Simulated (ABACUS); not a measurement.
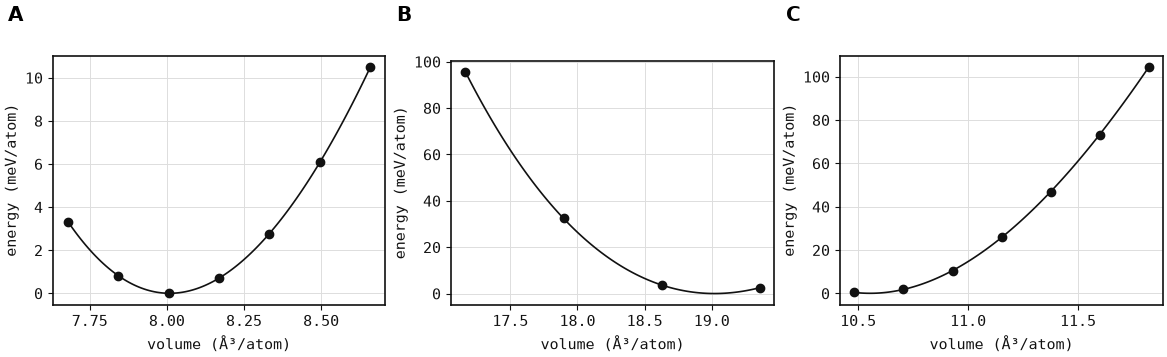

Each panel shows the energy against volume for one of these solids: HfO₂, Fm-3m (No. 225); LiF, Fm-3m (No. 225); PtS₂, P-3m1 (No. 164).

Computed with ABACUS 3.10.1: DFT in plane waves or numerical atomic orbitals with pseudopotentials, no spin polarisation; energies at scaled volumes of the given cell, shape and fractions fixed, counted from the fit's minimum, third-order Birch-Murnaghan fit. Level: PBEsol.

Match the panels to the solids.

A is LiF (energy from 0.00 meV/atom to 10.49 meV/atom, V0 8.009 Å³/atom, B0 72.9 GPa); B is PtS₂ (energy from 2.50 meV/atom to 95.55 meV/atom, V0 19.02 Å³/atom, B0 139 GPa); C is HfO₂ (energy from 0 meV/atom to 104 meV/atom, V0 10.55 Å³/atom, B0 268 GPa).

For PtS₂, limits of the calculation: spin-orbit coupling left out, heavy elements; the atomic fractions, and in a volume scan the shape, are frozen while scaling, which makes layered, chain and framework solids too stiff.

Cost: 21 timed runs behind this (PBEsol equation of state; inputs of 2 to 3 atoms) needed 1.8 to 55 s of wall time each (median 7.8 s), on 4 MPI ranks of Intel Xeon 6975P-C (Granite Rapids) or Intel Xeon Platinum 8488C (Sapphire Rapids). The hosts were shared, so the times are rough.
